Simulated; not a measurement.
System: GaSb (space group I-4m2).

Calculation: plane-wave DFT, no spin polarisation; energies at scaled volumes of the given cell, shape and fractions fixed, counted from the fit's minimum, third-order Birch-Murnaghan fit. All runs: no spin polarisation.

```json
{"setting": "k mesh", "value": "10×10×10"}
{"setting": "occupations", "value": "Fermi–Dirac"}
{"setting": "smearing width", "value": "0.05 eV"}
{"setting": "potentials", "value": "built-in PAW"}
```

Settings that differ: r2SCAN: density cutoff 2000 eV, wave cutoff 500 eV; PBEsol: density cutoff 1680 eV, wave cutoff 420 eV.

Predict the energy against volume, with one curve for each functional. The cases: r2SCAN; PBEsol.

The fitted equilibrium volumes, smallest first, are PBEsol 22.87, r2SCAN 23.46 Å³/atom. The fitted bulk moduli, smallest first, are r2SCAN 58.4, PBEsol 61.3 GPa.

r2SCAN:
| volume (Å³/atom) | energy (meV/atom) |
| --- | --- |
| 22.67 | 5.15 |
| 23.15 | 0.74 |
| 23.64 | 0.24 |
| 24.12 | 3.20 |
| 24.60 | 9.23 |
| 25.08 | 17.98 |
| 25.57 | 29.16 |

PBEsol:
| volume (Å³/atom) | energy (meV/atom) |
| --- | --- |
| 22.67 | 0.33 |
| 23.15 | 0.66 |
| 23.64 | 4.63 |
| 24.12 | 11.81 |
| 24.60 | 21.86 |
| 25.08 | 34.44 |
| 25.57 | 49.28 |

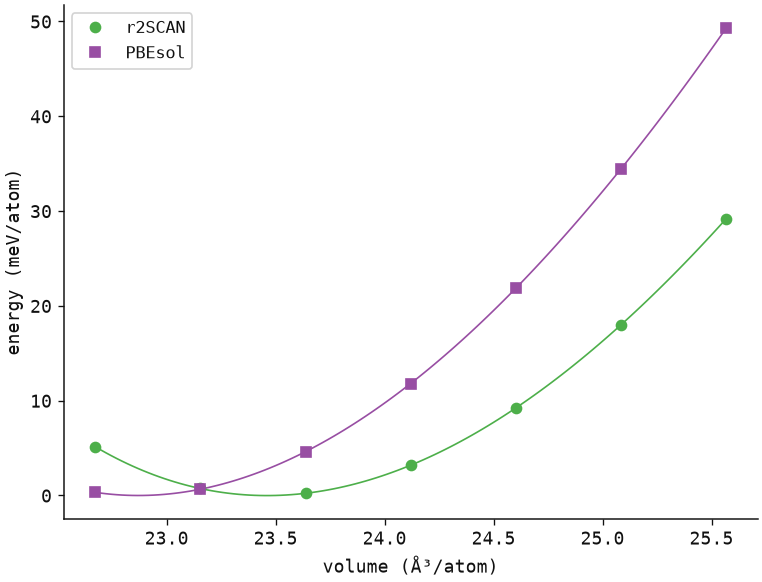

Caveats: the atomic fractions, and in a volume scan the shape, are frozen while scaling, which makes layered, chain and framework solids too stiff.

Wall-clock times with 2 atoms in the input: PBEsol single point (7 runs), 4.4 to 6.5 s each; r2SCAN single point (7 runs), 9.3 to 14 s each; PBEsol equation of state, 36 s; r2SCAN equation of state, 76 s. They ran on 2 threads of Arm Neoverse V1. The times give a sense of scale, and aren't a controlled comparison. The hosts were shared with other jobs. The program was a development build.
